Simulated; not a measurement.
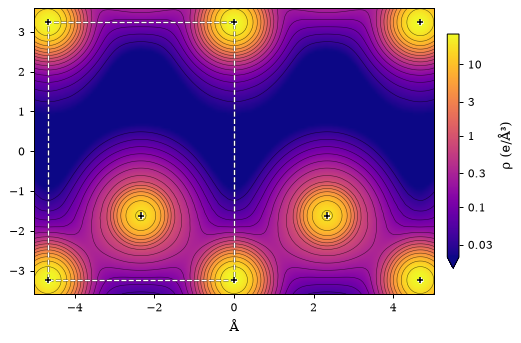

The valence charge density (pseudo) on a plane through atoms (crosses mark nuclei in the plane).

All numbers below come from DFT, r2SCAN, PAW with the program's default frozen-core files, scalar-relativistic; relaxation of cell and atoms.

Candidates:
A. CdS, a = 4.12 Å, b = 4.12 Å, c = 6.83 Å, α = 90.00°, β = 90.00°, γ = 120.00°. Space group P6₃mc; changed on purpose from its base cell (in-plane strain -0.01, out-of-plane length and atoms relaxed by PAW).
B. BN, a = 2.51 Å, b = 2.51 Å, c = 6.88 Å, α = 90.00°, β = 90.00°, γ = 120.00°. Space group P6₃/mmc; changed on purpose from its base cell (in-plane strain +0.005, out-of-plane length and atoms relaxed by PAW); computed pressure about −3 GPa in this cell.
C. CdTe, a = 4.68 Å, b = 4.68 Å, c = 6.48 Å, α = 90.00°, β = 90.00°, γ = 90.00°. Space group I-4m2; changed on purpose from its base cell (in-plane strain +0.01, out-of-plane length and atoms relaxed by PAW).

Question: Which candidate gave the map?

Answer: Candidate C: CdTe on the (100) plane of the conventional cell, which holds Cd and Te. Cd–Te (2.85 Å): ρ at the midpoint is about 0.33 e/Å³.

Run times: 3 timed runs behind this (r2SCAN relaxation; inputs of 2 to 4 atoms) needed 12 s to 2 min of wall time each, on one thread of various AMD EPYC, Arm Neoverse and Intel Xeon processors. The hosts were shared with other jobs. The program was a development build.
